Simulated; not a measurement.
# Calculations on Cd7Se4S4

## 1. Relaxation

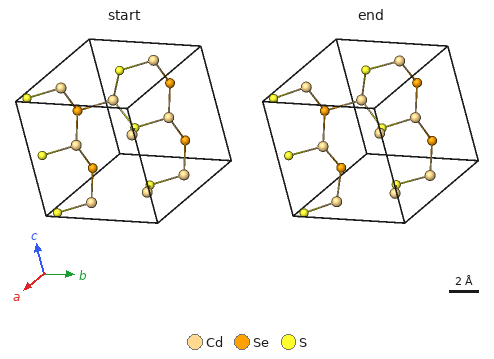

The structure of a defect cell of composition Cd7Se4S4 (cell charge −2) before (left) and after (right) a relaxation, at one scale.

The picture is a ball-and-stick view of the cell of the calculation, seen from a free direction.

Case: Cd vacancy after atom 5 has jumped, atoms relaxed.

Level of theory: DFT PBE, scalar-relativistic, plane waves, PAW.

The input:
```yaml
crystal:
  lattice:
    - [4.2875045153, 0.0, -6.9969142603]
    - [4.2875045153, 0.0, 6.9969142603]
    - [-4.2875045153, -7.4261756582, 0.0]
  atoms:
    - { symbol: Cd, position: [0.25540802, 0.74459198, 0.0] }
    - { symbol: Cd, position: [0.75540802, 0.24459198, 0.5] }
    - { symbol: Cd, position: [0.25540802, 0.74459198, 0.5] }
    - { symbol: Cd, position: [0.8280973531, 0.8385693135, 0.1666666667] }
    - { symbol: Cd, position: [-0.24459198, 0.24459198, 0.0] }
    - { symbol: Cd, position: [0.8280973531, 0.8385693135, 0.6666666667] }
    - { symbol: Cd, position: [0.3280973531, 0.3385693135, 0.6666666667] }
    - { symbol: Se, position: [0.520158497, 0.1465081697, 0.1666666667] }
    - { symbol: Se, position: [0.020158497, 0.6465081697, 0.1666666667] }
    - { symbol: Se, position: [0.520158497, 0.1465081697, 0.6666666667] }
    - { symbol: Se, position: [0.020158497, 0.6465081697, 0.6666666667] }
    - { symbol: S, position: [0.9390032966, 0.0609967034, 0.0] }
    - { symbol: S, position: [0.4390032966, 0.5609967034, 0.0] }
    - { symbol: S, position: [0.9390032966, 0.0609967034, 0.5] }
    - { symbol: S, position: [0.4390032966, 0.5609967034, 0.5] }
total_charge: -2
basis:
  ecutwfc: 420
kpoints:
  mp_grid: { grid: [4, 4, 4] }
hamiltonian:
  xc: pbe
scf:
  occupations: { method: gaussian, width: 0.05 }
output:
  forces: true
  stress: true
  eigenvalues: true
  write_density: true
  write_potential: true
  elf: true
  volumetric_format: npy
relax:
  adjacent_minimum: "off"
  f_tol: 0.02
  max_steps: 50
```

Command:
```bash
dft run input.yaml --threads 4 --pin off --max-ram 9216MiB --backend cpu --events-out ev --progress --plain --runs-dir out
```

Question: Describe what moved and what it gained.

Answer: The largest moves, 0.14 Å, are those of Cd1, Cd5, Cd6 and Cd7. Cd6 goes along [−2 0 1]. Largest moves by element: Cd 0.14 Å, Se 0.11 Å, S 0.06 Å. The lattice vectors keep their values. Among the contacts that change: Cd4–S14 2.595 → 2.684 Å, Cd6–Se11 2.688 → 2.767 Å, Cd1–Se11 2.655 → 2.729 Å, Cd6–S14 2.595 → 2.666 Å. Among the angles between lasting bonds that change: Se8–Cd5–S12 111.2° → 119.2°, S12–Cd4–S13 111.4° → 118.6°, S12–Cd6–S15 111.4° → 118.4°. After 3 accepted moves (4 points after the start) the energy has fallen by 0.294 eV per cell of the calculation. The largest force component goes from 0.65 to 0.013 eV/Å. 1 step only repeated the SCF at the same geometry.

Limits of the set-up: the periodic images lie only 8.2 Å apart, so the values are limited by the cell's size; the cell is charged, on a uniform background, and energies carry no finite-size correction.

## 2. Relaxation

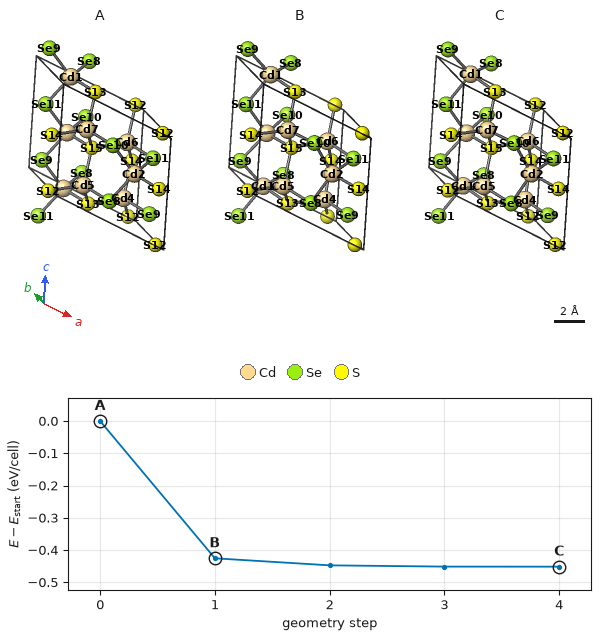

Frames of a relaxation of a defect cell of composition Cd$_{7}$Se$_{4}$S$_{4}$ (cell charge −2), marked on the history of the run. Style: ball-and-stick. Shown: the cell of the calculation, slightly off an axis.

Case: Cd vacancy, atoms relaxed.

Method: DFT PBE, scalar-relativistic, plane waves, PAW.

Input
```yaml
crystal:
  lattice:
    - [4.2875045153, 0.0, -6.9969142603]
    - [4.2875045153, 0.0, 6.9969142603]
    - [-4.2875045153, -7.4261756582, 0.0]
  atoms:
    - { symbol: Cd, position: [0.25540802, 0.74459198, 0.0] }
    - { symbol: Cd, position: [0.75540802, 0.24459198, 0.5] }
    - { symbol: Cd, position: [0.25540802, 0.74459198, 0.5] }
    - { symbol: Cd, position: [0.8280973531, 0.8385693135, 0.1666666667] }
    - { symbol: Cd, position: [0.3280973531, 0.3385693135, 0.1666666667] }
    - { symbol: Cd, position: [0.8280973531, 0.8385693135, 0.6666666667] }
    - { symbol: Cd, position: [0.3280973531, 0.3385693135, 0.6666666667] }
    - { symbol: Se, position: [0.520158497, 0.1465081697, 0.1666666667] }
    - { symbol: Se, position: [0.020158497, 0.6465081697, 0.1666666667] }
    - { symbol: Se, position: [0.520158497, 0.1465081697, 0.6666666667] }
    - { symbol: Se, position: [0.020158497, 0.6465081697, 0.6666666667] }
    - { symbol: S, position: [0.9390032966, 0.0609967034, 0.0] }
    - { symbol: S, position: [0.4390032966, 0.5609967034, 0.0] }
    - { symbol: S, position: [0.9390032966, 0.0609967034, 0.5] }
    - { symbol: S, position: [0.4390032966, 0.5609967034, 0.5] }
total_charge: -2
basis:
  ecutwfc: 420
kpoints:
  mp_grid: { grid: [4, 4, 4] }
hamiltonian:
  xc: pbe
scf:
  occupations: { method: gaussian, width: 0.05 }
output:
  forces: true
  stress: true
  eigenvalues: true
  write_density: true
  write_potential: true
  elf: true
  volumetric_format: npy
relax:
  adjacent_minimum: "off"
  f_tol: 0.02
  max_steps: 50
```

Launched with:
```bash
dft run input.yaml --threads 4 --pin off --max-ram 9216MiB --backend cpu --events-out ev --progress --plain --runs-dir out
```

Question: Describe the path.

Answer: The energy falls by 0.451 eV per cell of the calculation in 4 geometry steps. The largest force component goes from 0.6 to 0.0067 eV/Å. The largest moves, 0.22 Å, are those of Se8 and Se9. Se8 goes along [2 1 −1]. By element the largest moves are Se 0.22 Å, Cd 0.19 Å, S 0.04 Å. The cell stays as it was. Near-neighbour distances that change, for instance: Cd2–S14 2.569 → 2.670 Å, Cd1–S13 2.569 → 2.654 Å, Cd1–Se11 2.655 → 2.739 Å, Cd4–S13 2.595 → 2.675 Å. Among the angles between lasting bonds that change: Se8–Cd1–Se9 107.7° → 123.3°, Se9–Cd3–Se10 107.7° → 122.2°, Cd1–Se8–Cd5 111.2° → 102.5°. The run took 110 s on 4 threads of Intel(R) Xeon(R) Platinum 8559C (Emerald Rapids), on a shared host, peak memory 2.2 GiB. From step 0 to 1: Se atoms move most (0.19 Å), energy −0.425 eV per cell of the calculation. From step 1 to 4: Cd7 moves most (0.06 Å), energy −25.9 meV per cell of the calculation.

| step | E − E(0), meV/atom | largest force component, eV/Å |
| --- | --- | --- |
| 0 | 0.00 | 0.6008 |
| 1 | -28.37 | 0.1969 |
| 2 | -29.82 | 0.1198 |
| 3 | -30.08 | 0.0304 |
| 4 | -30.09 | 0.0067 |

Limits of the set-up: the periodic images lie only 8.2 Å apart, so the values are limited by the cell's size; the cell is charged, on a uniform background, and energies carry no finite-size correction.

## 3. Vacancy jump

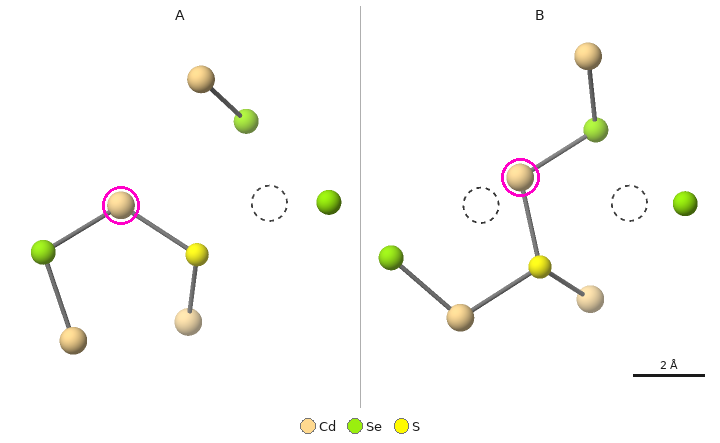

A vacancy jump of cadmium in Cd2SeS (P3m1 phase), in a cell of charge −2 (on a uniform background) with 15 atoms, whose images lie 8.2 Å apart. One frame is the relaxed vacancy; in the other the neighbouring Cd atom (ringed) was set half-way along its jump of 4.16 Å and all atoms were relaxed in the symmetry of that start. Dashed circles mark empty sites. The picture is a ball-and-stick view of the slice 3.8 Å thick through the jump, out to 5.3 Å from its middle, seen across the jump.

Level of theory: DFT PBE, scalar-relativistic, plane waves, PAW. Settings: plane-wave cutoff 420 eV; k-point mesh 4 × 4 × 4; occupations gaussian; smearing width 0.05 eV; no spin polarisation; atoms relaxed in a fixed cell; force threshold 0.02 eV/Å.

### Which frame is the half-way one, and how far apart are the two in energy?

Frame B is the half-way start after relaxation. It lies 0.31 eV above the relaxed vacancy. The atom slides 0.25 of the jump length along the path, so the half-way point isn't stationary and this energy isn't the barrier. There it has 3 S, 1 Se as nearest neighbours, the closest at 2.51 Å. The gap on the mesh is 0.71 eV with the relaxed vacancy and 0.92 eV half-way.

Limits of the set-up: the periodic images lie only 8.2 Å apart, so the values are limited by the cell's size; the cell is charged, on a uniform background, and energies carry no finite-size correction.
